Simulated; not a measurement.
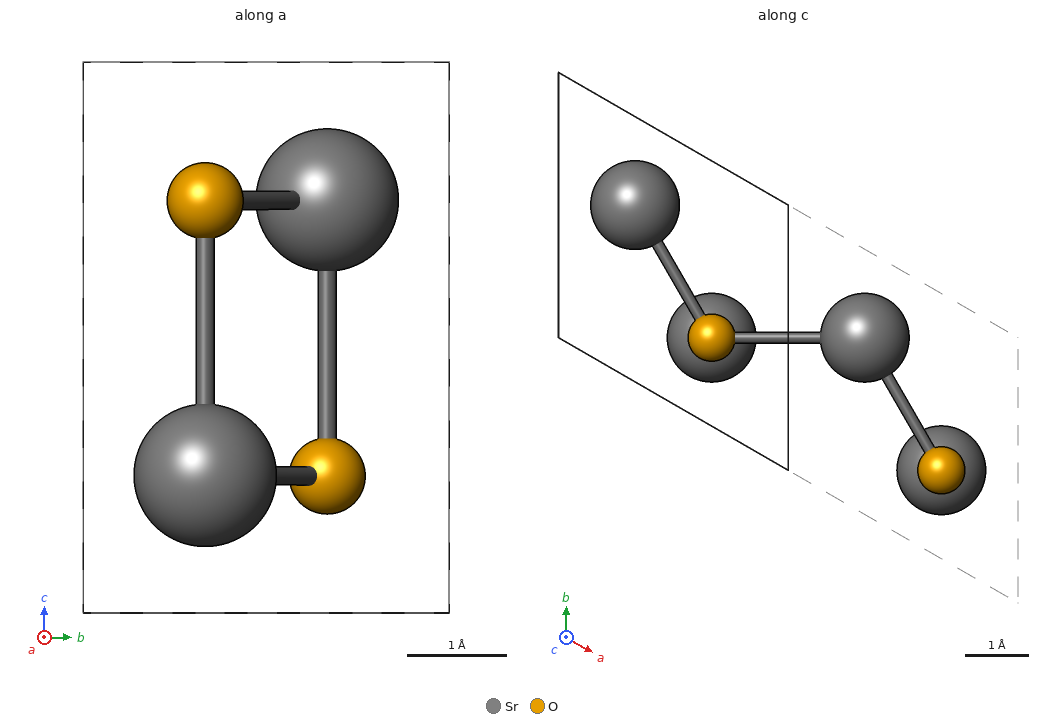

The figure gives a ball-and-stick picture of the atoms, viewed along the a axis and along the c axis. Shown are 2×1×1 repeats of the unit cell, one of them outlined in solid lines.

SrO, a = 4.28 Å, b = 4.28 Å, c = 5.57 Å, α = 90.00°, β = 90.00°, γ = 120.00°.

Theory: DFT PBEsol, scalar-relativistic, plane waves, PAW. Numerical settings: a cutoff energy of 420 eV, a 6×6×6 mesh of k-points, Gaussian smearing of 0.05 eV, no spin polarisation.

> Does it come out as a metal, or with a gap?

A semiconductor at this level, with a gap of 2.31 eV on the k-mesh (the true edges may lie between mesh points, so the gap can be somewhat smaller).

> Give the pressure and its sign.

The computed pressure is -5.8 GPa (stretched: it would shrink). The stress isn't hydrostatic: its largest component is 8.7 GPa in size.

The cell started as a structure listed in the Materials Project. The cell was then strained or its atoms displaced on purpose. An electronic-structure calculation with the program was run on it.

At this level of theory the cell isn't at rest (stretched, at -6 GPa), so its distances can differ from those at equilibrium, the more so the softer the solid.

The PBEsol single point behind this (4 atoms in its input) took 4.7 s on one thread (processor not recorded). The program was a development build.
